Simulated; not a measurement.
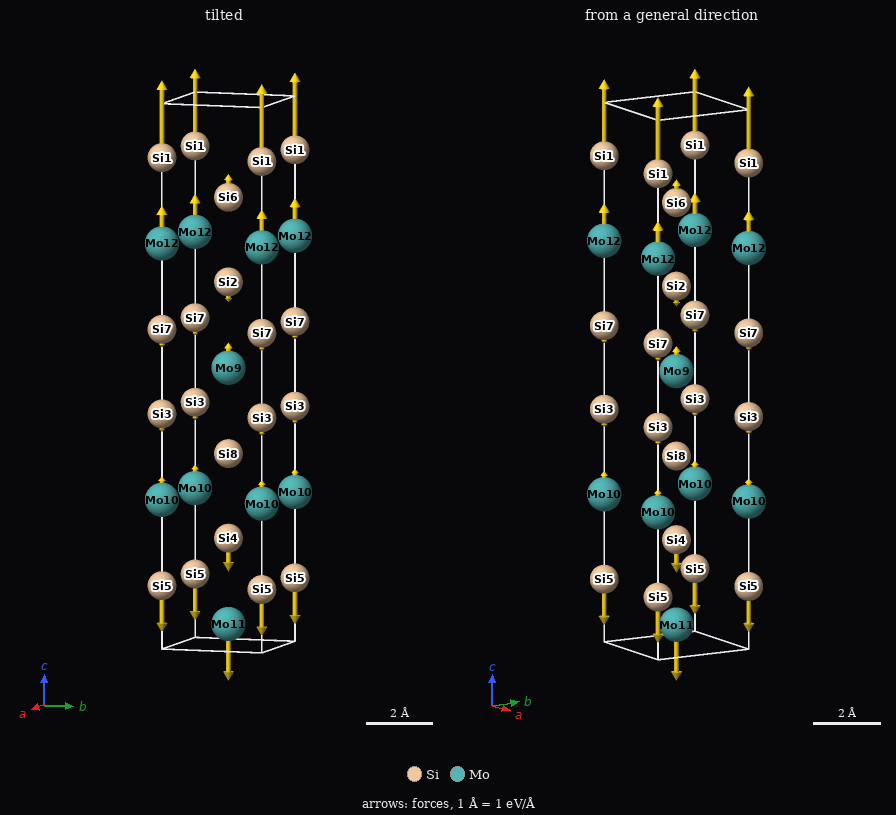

The image is a spheres-only drawing of a crystal, viewed slightly off an axis and from a general direction. Atoms at the boundary of the simulation cell (the box) are drawn once for each face, edge or corner they touch. The arrows are the computed forces on the atoms.

System: Si2Mo. Electronic-structure method: unnamed code, DFT PBEsol, scalar-relativistic, plane waves, PAW. Parameters: a kinetic-energy cutoff of 420 eV, a 15×15×3 grid in reciprocal space, Gaussian smearing of 0.15 eV, no spin polarisation.

Has this structure been optimised to equilibrium?

Answer. No. The atoms still feel forces of up to about 2 eV/Å, far above a usual threshold of 0.01 to 0.03 eV/Å.

Which atom is pushed hardest?

Answer. Si1, about 2 eV/Å.

Provenance: a structure as deposited in the Crystallography Open Database. The crystal was then opened or pressed together across a cut. A calculation with the program used it as input.

Cost: the PBEsol single point behind this (12 atoms in its input) took 27 s of wall time on 2 threads of Intel Xeon at 2.7 GHz, with a peak memory of 0.77 GiB. The host was shared with other jobs. The program was a development build.
